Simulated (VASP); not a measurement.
AlCu: optical-spectrum calculation (part 3 of 3)

The same run, continued: AlCu (Pm-3m, 2 atoms in the cell); Kohn-Sham DFT of a periodic cell, SCAN with D3, VASP PAW PBE potentials, minimal, no spin polarisation (VASP 6.6.1); cutoff 500 eV, 9×9×9 k-mesh, methfessel-paxton 2 of 0.2 eV. The structure derives from a Materials Project entry.

Geometry of the input (Å; fractional positions):
```
2.9975  0.0000  0.0000
0.0000  2.9975  0.0000
0.0000  0.0000  2.9975
Cu 0.5000  0.5000  0.5000
Al 0.0000  0.0000  0.0000
```

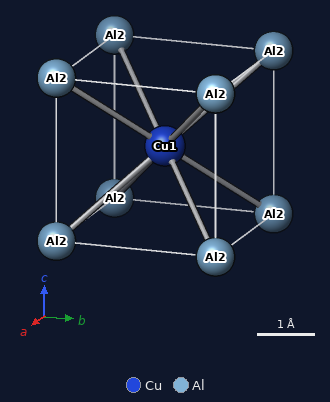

The input geometry (ball-and-stick view of the cell of the calculation, seen slightly off an axis; atoms are numbered from 1 in the order of the input).

### Parts of OUTCAR, continued
```
  frequency dependent IMAGINARY DIELECTRIC FUNCTION (independent particle, no local field effects) current-current
     E(ev)      X         Y         Z        XY        YZ        ZX
  --------------------------------------------------------------------------------------------------------------
     0.00000   230.93299   230.93299   230.93299    -0.00000    -0.00000     0.00000
     1.03223   138.43015   138.43015   138.43015    -0.00000    -0.00000     0.00000
     2.06446     9.43434     9.43434     9.43434     0.00000     0.00000     0.00000
     3.09669     5.62426     5.62426     5.62426     0.00000     0.00000     0.00000
     4.12893     5.11679     5.11679     5.11679     0.00000    -0.00000     0.00000
     5.16116     3.95018     3.95018     3.95018     0.00000     0.00000     0.00000
     6.19339     4.80674     4.80674     4.80674    -0.00000     0.00000    -0.00000
     7.22562     2.77435     2.77435     2.77435    -0.00000    -0.00000     0.00000
     8.25785     2.11681     2.11681     2.11681    -0.00000    -0.00000    -0.00000
     9.29008     2.01033     2.01033     2.01033     0.00000     0.00000     0.00000
    10.32231     1.04083     1.04083     1.04083    -0.00000     0.00000    -0.00000
    11.35454     1.22298     1.22298     1.22298     0.00000    -0.00000     0.00000
    12.38678     0.97065     0.97065     0.97065    -0.00000    -0.00000    -0.00000
    13.41901     0.65115     0.65115     0.65115     0.00000     0.00000     0.00000
    14.45124     0.57845     0.57845     0.57845    -0.00000     0.00000     0.00000
    15.48347     0.44084     0.44084     0.44084    -0.00000    -0.00000     0.00000
    16.51570     0.52244     0.52244     0.52244     0.00000    -0.00000     0.00000
    17.54793     0.40812     0.40812     0.40812    -0.00000    -0.00000     0.00000
    18.58016     0.37723     0.37723     0.37723     0.00000     0.00000    -0.00000
    19.61240     0.41920     0.41920     0.41920     0.00000     0.00000     0.00000
    20.64463     0.27198     0.27198     0.27198    -0.00000    -0.00000     0.00000
    21.67686     0.25260     0.25260     0.25260     0.00000    -0.00000     0.00000
    22.70909     0.22409     0.22409     0.22409     0.00000    -0.00000     0.00000
    23.74132     0.18019     0.18019     0.18019     0.00000     0.00000    -0.00000
    24.77355     0.16148     0.16148     0.16148     0.00000    -0.00000     0.00000
    25.80578     0.16512     0.16512     0.16512    -0.00000    -0.00000     0.00000
    26.83802     0.19516     0.19516     0.19516     0.00000     0.00000     0.00000
    27.87025     0.18429     0.18429     0.18429    -0.00000     0.00000     0.00000
    28.90248     0.22091     0.22091     0.22091    -0.00000     0.00000     0.00000
    29.93471     0.16047     0.16047     0.16047    -0.00000    -0.00000    -0.00000
    30.96694     0.16669     0.16669     0.16669     0.00000     0.00000     0.00000
    31.99917     0.17104     0.17104     0.17104     0.00000     0.00000    -0.00000
    33.03140     0.16955     0.16955     0.16955    -0.00000     0.00000    -0.00000
    34.06363     0.16238     0.16238     0.16238     0.00000     0.00000     0.00000
    35.09587     0.17020     0.17020     0.17020     0.00000     0.00000    -0.00000
    36.12810     0.16245     0.16245     0.16245    -0.00000    -0.00000    -0.00000
    37.16033     0.13556     0.13556     0.13556     0.00000    -0.00000     0.00000
    38.19256     0.22006     0.22006     0.22006     0.00000     0.00000     0.00000
    39.22479     0.18047     0.18047     0.18047     0.00000     0.00000    -0.00000
    40.25702     0.14951     0.14951     0.14951     0.00000    -0.00000     0.00000
    41.28925     0.15534     0.15534     0.15534    -0.00000    -0.00000     0.00000
    42.32149     0.12871     0.12871     0.12871    -0.00000    -0.00000     0.00000
    43.35372     0.15058     0.15058     0.15058     0.00000    -0.00000     0.00000
    44.38595     0.15515     0.15515     0.15515    -0.00000    -0.00000     0.00000
    45.41818     0.07343     0.07343     0.07343    -0.00000    -0.00000     0.00000
    46.45041     0.10207     0.10207     0.10207    -0.00000    -0.00000    -0.00000
    47.48264     0.12154     0.12154     0.12154    -0.00000    -0.00000     0.00000
    48.51487     0.10344     0.10344     0.10344    -0.00000    -0.00000    -0.00000
    49.54710     0.11510     0.11510     0.11510     0.00000     0.00000    -0.00000
    50.57934     0.13076     0.13076     0.13076     0.00000     0.00000    -0.00000
    51.61157     0.13887     0.13887     0.13887    -0.00000     0.00000     0.00000
    52.64380     0.09754     0.09754     0.09754    -0.00000    -0.00000     0.00000
    53.67603     0.09265     0.09265     0.09265    -0.00000    -0.00000     0.00000
    54.70826     0.10734     0.10734     0.10734    -0.00000    -0.00000     0.00000
    55.74049     0.13905     0.13905     0.13905    -0.00000    -0.00000     0.00000
    56.77272     0.13879     0.13879     0.13879     0.00000     0.00000    -0.00000
    57.80496     0.07125     0.07125     0.07125     0.00000     0.00000     0.00000
    58.83719     0.06527     0.06527     0.06527     0.00000     0.00000    -0.00000
    59.86942     0.09163     0.09163     0.09163     0.00000     0.00000     0.00000
    60.90165     0.10105     0.10105     0.10105    -0.00000    -0.00000     0.00000
    61.93388     0.07802     0.07802     0.07802     0.00000     0.00000    -0.00000
    62.96611     0.07911     0.07911     0.07911    -0.00000     0.00000    -0.00000
    63.99834     0.06200     0.06200     0.06200     0.00000     0.00000    -0.00000
    65.03057     0.07624     0.07624     0.07624    -0.00000    -0.00000     0.00000
    66.06281     0.07109     0.07109     0.07109    -0.00000     0.00000     0.00000
    67.09504     0.05214     0.05214     0.05214    -0.00000     0.00000     0.00000
    68.12727     0.05242     0.05242     0.05242     0.00000    -0.00000    -0.00000
    69.15950     0.05455     0.05455     0.05455     0.00000    -0.00000     0.00000
    70.19173     0.06298     0.06298     0.06298     0.00000    -0.00000     0.00000
    71.22396     0.05063     0.05063     0.05063     0.00000     0.00000    -0.00000
    72.25619     0.06459     0.06459     0.06459    -0.00000     0.00000    -0.00000
    73.28843     0.05984     0.05984     0.05984    -0.00000    -0.00000     0.00000
    74.32066     0.04553     0.04553     0.04553     0.00000     0.00000    -0.00000
    75.35289     0.03739     0.03739     0.03739    -0.00000    -0.00000     0.00000
    76.38512     0.02825     0.02825     0.02825     0.00000     0.00000     0.00000
    77.41735     0.00524     0.00524     0.00524     0.00000     0.00000    -0.00000
    78.44958     0.00280     0.00280     0.00280     0.00000     0.00000    -0.00000
    79.48181     0.00106     0.00106     0.00106    -0.00000     0.00000    -0.00000
    80.51405     0.00055     0.00055     0.00055    -0.00000    -0.00000    -0.00000
    81.54628     0.00032     0.00032     0.00032    -0.00000     0.00000    -0.00000
    82.57851     0.00031     0.00031     0.00031    -0.00000     0.00000    -0.00000
    83.61074     0.00021     0.00021     0.00021    -0.00000     0.00000    -0.00000
    84.64297     0.00015     0.00015     0.00015    -0.00000     0.00000    -0.00000
    85.67520     0.00012     0.00012     0.00012    -0.00000     0.00000    -0.00000
    86.70743     0.00010     0.00010     0.00010    -0.00000     0.00000    -0.00000
    87.73966     0.00009     0.00009     0.00009    -0.00000     0.00000    -0.00000
    88.77190     0.00008     0.00008     0.00008    -0.00000     0.00000    -0.00000
    89.80413     0.00007     0.00007     0.00007    -0.00000     0.00000    -0.00000
    90.83636     0.00006     0.00006     0.00006    -0.00000     0.00000    -0.00000
    91.86859     0.00006     0.00006     0.00006    -0.00000     0.00000    -0.00000
    92.90082     0.00005     0.00005     0.00005    -0.00000     0.00000    -0.00000
    93.93305     0.00004     0.00004     0.00004    -0.00000     0.00000    -0.00000
    94.96528     0.00004     0.00004     0.00004    -0.00000     0.00000    -0.00000
    95.99752     0.00004     0.00004     0.00004    -0.00000     0.00000    -0.00000
    97.02975     0.00003     0.00003     0.00003    -0.00000     0.00000    -0.00000
    98.06198     0.00003     0.00003     0.00003    -0.00000     0.00000    -0.00000
    99.09421     0.00003     0.00003     0.00003    -0.00000     0.00000    -0.00000
   100.12644     0.00003     0.00003     0.00003    -0.00000     0.00000    -0.00000
   101.15867     0.00002     0.00002     0.00002    -0.00000     0.00000    -0.00000
   102.19090     0.00002     0.00002     0.00002    -0.00000     0.00000    -0.00000

  frequency dependent      REAL DIELECTRIC FUNCTION (independent particle, no local field effects) current-current
     E(ev)        X           Y           Z          XY          YZ          ZX
  --------------------------------------------------------------------------------------------------------------
     0.00000    58.92506    58.92506    58.92506    -0.00000    -0.00000     0.00000
     1.03223    98.51659    98.51659    98.51659    -0.00000    -0.00000     0.00000
     2.06446   -35.24916   -35.24916   -35.24916     0.00000     0.00000    -0.00000
     3.09669    -2.94657    -2.94657    -2.94657     0.00000     0.00000    -0.00000
     4.12893    -3.81844    -3.81844    -3.81844    -0.00000     0.00000    -0.00000
     5.16116    -1.01361    -1.01361    -1.01361     0.00000     0.00000    -0.00000
     6.19339    -1.06812    -1.06812    -1.06812    -0.00000    -0.00000    -0.00000
     7.22562    -2.67344    -2.67344    -2.67344    -0.00000     0.00000    -0.00000
     8.25785    -1.22921    -1.22921    -1.22921     0.00000     0.00000    -0.00000
     9.29008    -1.34900    -1.34900    -1.34900     0.00000     0.00000     0.00000
    10.32231    -1.14155    -1.14155    -1.14155     0.00000     0.00000    -0.00000
    11.35454    -0.76015    -0.76015    -0.76015     0.00000     0.00000    -0.00000
    12.38678    -0.49756    -0.49756    -0.49756     0.00000     0.00000    -0.00000
    13.41901    -0.18601    -0.18601    -0.18601    -0.00000    -0.00000    -0.00000
    14.45124     0.01949     0.01949     0.01949     0.00000     0.00000    -0.00000
    15.48347     0.22859     0.22859     0.22859     0.00000     0.00000    -0.00000
    16.51570     0.20684     0.20684     0.20684     0.00000     0.00000    -0.00000
    17.54793     0.23087     0.23087     0.23087     0.00000     0.00000    -0.00000
    18.58016     0.27563     0.27563     0.27563     0.00000     0.00000    -0.00000
    19.61240     0.46118     0.46118     0.46118    -0.00000    -0.00000    -0.00000
    20.64463     0.40341     0.40341     0.40341     0.00000     0.00000    -0.00000
    21.67686     0.50457     0.50457     0.50457     0.00000     0.00000    -0.00000
    22.70909     0.53492     0.53492     0.53492     0.00000     0.00000    -0.00000
    23.74132     0.58446     0.58446     0.58446     0.00000     0.00000    -0.00000
    24.77355     0.59180     0.59180     0.59180     0.00000     0.00000    -0.00000
    25.80578     0.70833     0.70833     0.70833     0.00000     0.00000    -0.00000
    26.83802     0.66513     0.66513     0.66513    -0.00000     0.00000    -0.00000
    27.87025     0.74638     0.74638     0.74638     0.00000     0.00000    -0.00000
    28.90248     0.70946     0.70946     0.70946     0.00000     0.00000    -0.00000
    29.93471     0.69835     0.69835     0.69835    -0.00000     0.00000    -0.00000
    30.96694     0.75060     0.75060     0.75060     0.00000    -0.00000    -0.00000
    31.99917     0.79563     0.79563     0.79563    -0.00000    -0.00000    -0.00000
    33.03140     0.83320     0.83320     0.83320     0.00000     0.00000    -0.00000
    34.06363     0.75404     0.75404     0.75404     0.00000     0.00000     0.00000
    35.09587     0.81099     0.81099     0.81099    -0.00000     0.00000    -0.00000
    36.12810     0.84198     0.84198     0.84198     0.00000     0.00000    -0.00000
    37.16033     0.77948     0.77948     0.77948     0.00000     0.00000    -0.00000
    38.19256     0.84017     0.84017     0.84017    -0.00000    -0.00000    -0.00000
    39.22479     0.84654     0.84654     0.84654    -0.00000    -0.00000    -0.00000
    40.25702     0.80913     0.80913     0.80913    -0.00000     0.00000    -0.00000
    41.28925     0.82103     0.82103     0.82103    -0.00000    -0.00000    -0.00000
    42.32149     0.80643     0.80643     0.80643     0.00000     0.00000    -0.00000
    43.35372     0.82132     0.82132     0.82132    -0.00000    -0.00000    -0.00000
    44.38595     0.86727     0.86727     0.86727    -0.00000    -0.00000     0.00000
    45.41818     0.81903     0.81903     0.81903     0.00000     0.00000    -0.00000
    46.45041     0.85855     0.85855     0.85855     0.00000     0.00000    -0.00000
    47.48264     0.89167     0.89167     0.89167     0.00000     0.00000    -0.00000
    48.51487     0.87366     0.87366     0.87366    -0.00000     0.00000    -0.00000
    49.54710     0.90363     0.90363     0.90363     0.00000    -0.00000     0.00000
    50.57934     0.90099     0.90099     0.90099     0.00000     0.00000    -0.00000
    51.61157     0.86115     0.86115     0.86115    -0.00000    -0.00000     0.00000
    52.64380     0.86290     0.86290     0.86290     0.00000     0.00000    -0.00000
    53.67603     0.87292     0.87292     0.87292    -0.00000    -0.00000    -0.00000
    54.70826     0.87532     0.87532     0.87532     0.00000     0.00000    -0.00000
    55.74049     0.90859     0.90859     0.90859     0.00000     0.00000    -0.00000
    56.77272     0.86571     0.86571     0.86571     0.00000     0.00000    -0.00000
    57.80496     0.84066     0.84066     0.84066     0.00000     0.00000    -0.00000
    58.83719     0.86762     0.86762     0.86762     0.00000     0.00000    -0.00000
    59.86942     0.87305     0.87305     0.87305     0.00000     0.00000    -0.00000
    60.90165     0.85745     0.85745     0.85745     0.00000     0.00000    -0.00000
    61.93388     0.85121     0.85121     0.85121     0.00000     0.00000    -0.00000
    62.96611     0.84940     0.84940     0.84940    -0.00000    -0.00000    -0.00000
    63.99834     0.86517     0.86517     0.86517     0.00000     0.00000    -0.00000
    65.03057     0.88861     0.88861     0.88861    -0.00000     0.00000     0.00000
    66.06281     0.88545     0.88545     0.88545     0.00000     0.00000    -0.00000
    67.09504     0.88552     0.88552     0.88552    -0.00000    -0.00000    -0.00000
    68.12727     0.88029     0.88029     0.88029     0.00000    -0.00000    -0.00000
    69.15950     0.88158     0.88158     0.88158     0.00000     0.00000     0.00000
    70.19173     0.88249     0.88249     0.88249    -0.00000    -0.00000     0.00000
    71.22396     0.89740     0.89740     0.89740     0.00000     0.00000    -0.00000
    72.25619     0.89131     0.89131     0.89131     0.00000     0.00000     0.00000
    73.28843     0.86904     0.86904     0.86904     0.00000     0.00000    -0.00000
    74.32066     0.85363     0.85363     0.85363     0.00000     0.00000    -0.00000
    75.35289     0.87109     0.87109     0.87109     0.00000     0.00000     0.00000
    76.38512     0.84692     0.84692     0.84692    -0.00000    -0.00000    -0.00000
    77.41735     0.86732     0.86732     0.86732     0.00000    -0.00000    -0.00000
    78.44958     0.88168     0.88168     0.88168     0.00000     0.00000    -0.00000
    79.48181     0.89044     0.89044     0.89044     0.00000     0.00000    -0.00000
    80.51405     0.89745     0.89745     0.89745     0.00000     0.00000    -0.00000
    81.54628     0.90370     0.90370     0.90370     0.00000     0.00000    -0.00000
    82.57851     0.90841     0.90841     0.90841     0.00000     0.00000    -0.00000
    83.61074     0.91270     0.91270     0.91270     0.00000     0.00000    -0.00000
    84.64297     0.91643     0.91643     0.91643     0.00000     0.00000    -0.00000
    85.67520     0.91979     0.91979     0.91979     0.00000     0.00000    -0.00000
    86.70743     0.92283     0.92283     0.92283     0.00000     0.00000    -0.00000
    87.73966     0.92563     0.92563     0.92563     0.00000     0.00000    -0.00000
    88.77190     0.92821     0.92821     0.92821     0.00000     0.00000    -0.00000
    89.80413     0.93060     0.93060     0.93060     0.00000     0.00000    -0.00000
    90.83636     0.93284     0.93284     0.93284     0.00000     0.00000    -0.00000
    91.86859     0.93493     0.93493     0.93493     0.00000     0.00000    -0.00000
    92.90082     0.93690     0.93690     0.93690     0.00000     0.00000    -0.00000
    93.93305     0.93876     0.93876     0.93876     0.00000     0.00000    -0.00000
    94.96528     0.94052     0.94052     0.94052     0.00000     0.00000    -0.00000
    95.99752     0.94218     0.94218     0.94218     0.00000     0.00000    -0.00000
    97.02975     0.94376     0.94376     0.94376     0.00000     0.00000    -0.00000
    98.06198     0.94527     0.94527     0.94527     0.00000     0.00000    -0.00000
    99.09421     0.94670     0.94670     0.94670     0.00000     0.00000    -0.00000
   100.12644     0.94807     0.94807     0.94807     0.00000     0.00000    -0.00000
   101.15867     0.94938     0.94938     0.94938     0.00000     0.00000    -0.00000
   102.19090     0.95063     0.95063     0.95063     0.00000     0.00000    -0.00000
```

### CONTCAR
```
AlCu
   1.00000000000000
     2.9975090000000000    0.0000000000000000    0.0000000000000000
     0.0000000000000000    2.9975090000000000    0.0000000000000000
     0.0000000000000000    0.0000000000000000    2.9975090000000000
  Cu              Al
     1     1
Direct
     0.5000000000000000    0.5000000000000000    0.5000000000000000
     0.0000000000000000    0.0000000000000000    0.0000000000000000

  0.00000000E+00  0.00000000E+00  0.00000000E+00
  0.00000000E+00  0.00000000E+00  0.00000000E+00
```

### Key numbers

| quantity | value |
| --- | --- |
| outcome | converged |
| space group (tolerance 0.01 Å) | Pm-3m (221) |
| electrons treated | 14 |
| free energy | −23.6211 eV |
| dispersion energy | −0.2457 eV |
| Fermi energy of the self-consistent step | 8.815 eV |
| gap on the k-point mesh | none (metallic) |
| pressure | −8.13 GPa |
| largest force (length of the vector) | under 0.001 eV/Å |
| hardware | 1 thread of Intel Xeon @ 2.90GHz (Ice Lake), 64 GiB of memory available, shared host |
| wall time | 1.8 min |
| peak memory | 0.19 GiB |

Settings noted for this run: ISMEAR set to 2; SIGMA set to 0.2; ISYM set to 1; MAXMIX set to 10. The cell is under a tension of 8.1 GPa at this level, so it is not at its volume of zero pressure.
